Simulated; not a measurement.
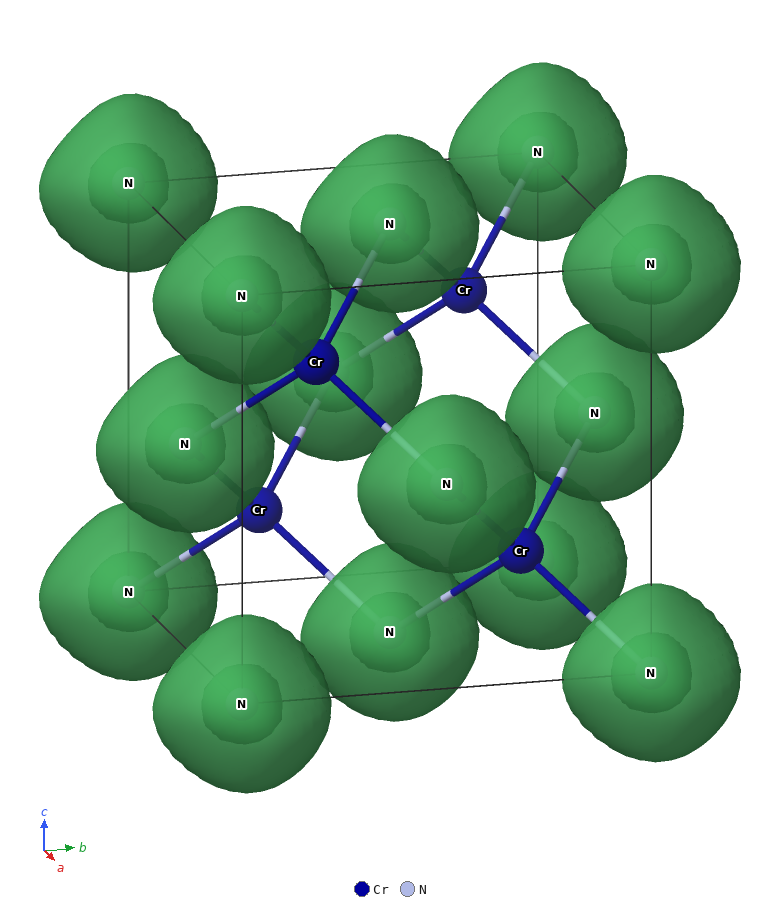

*CrN. Isosurface of the electron localisation function at 0.65 (green), seen slightly off an axis. Only the valence region is drawn (cores and ρ < 0.01 e/Å³ removed). Sticks mark near contacts.*

Space group F-43m; a cell that goes back to a database of computed crystals (as listed there, or changed since), not necessarily the ambient phase; spin-polarised.

Method: Kohn-Sham DFT of a periodic cell, PBEsol, built-in PAW.

```cif
data_structure
_symmetry_space_group_name_H-M 'P 1'
_symmetry_Int_Tables_number 1
_cell_length_a 4.3403
_cell_length_b 4.3403
_cell_length_c 4.3403
_cell_angle_alpha 90.000
_cell_angle_beta 90.000
_cell_angle_gamma 90.000
_cell_volume 81.76
loop_
_atom_site_label
_atom_site_type_symbol
_atom_site_fract_x
_atom_site_fract_y
_atom_site_fract_z
_atom_site_occupancy
Cr1 Cr 0.75000 0.75000 0.25000 1
Cr2 Cr 0.25000 0.75000 0.75000 1
Cr3 Cr 0.25000 0.25000 0.25000 1
Cr4 Cr 0.75000 0.25000 0.75000 1
N1 N 0.50000 0.50000 0.00000 1
N2 N 0.00000 0.50000 0.50000 1
N3 N 0.00000 0.00000 0.00000 1
N4 N 0.50000 0.00000 0.50000 1
```

**Identify the bonds, lone pairs and shells in this picture.**

At this value the surface marks out four regions wrapped around N (the valence shell of each), counted in one cell of 8 atoms. Regions shared between cells count once.

Values along some short contacts:
Cr–N (1.88 Å): the ELF peaks at about 0.85 in the valence shell of N, 0.6 Å from its nucleus, and is about 0.30 at the midpoint: no shared electron pair shows on this line.

**Metal or insulator at this level of theory?**

It has no gap at the Fermi level in this calculation; for some compounds with open d or f shells that is a failure of the functional, or of the magnetic order tried, and not a property.

Run time: a run of the PBEsol single point behind this (2 atoms in its input) took 7.2 s of wall time on one thread of Intel Xeon at 2.3 GHz, with a peak memory of 0.37 GiB. The command was `dft run input.yaml --threads 1 --pin off --max-ram 3584MiB --backend cpu --events-out ev --progress --plain --runs-dir out`. The host was shared with other jobs. The program was a development build.
